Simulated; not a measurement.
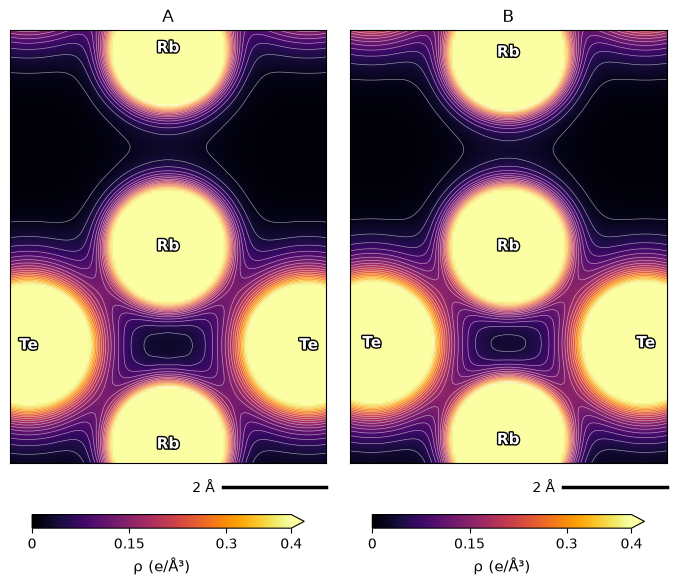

Rb2Te. The valence electron density of two cells that differ in size, on the (110) plane of each (indices in the axes of the calculation cell), at one length scale and on one colour scale: A has 37.5 Å³ an atom and B 35.1.

The calculation used DFT, PBEsol, PAW with the program's default frozen-core files, scalar-relativistic; relaxation of cell and atoms.

Core electrons are frozen (PAW), and the valence fields are smoothed inside the atomic spheres.

> What changes from the larger cell to the smaller?

From the larger cell to the smaller, Rb–Te goes from 3.32 to 3.25 Å, and the density at its midpoint from 0.15 to 0.16 e/Å³; the pressure goes from 7 to 10 GPa; the Kohn–Sham gap goes from 2.3 eV to 2.4 eV.

Cost: two timed runs behind this (PBEsol relaxation; inputs of 3 atoms) took 11 s of wall time each, on one thread of Intel Xeon Platinum 8488C (Sapphire Rapids). The hosts were shared with other jobs. The program was a development build.
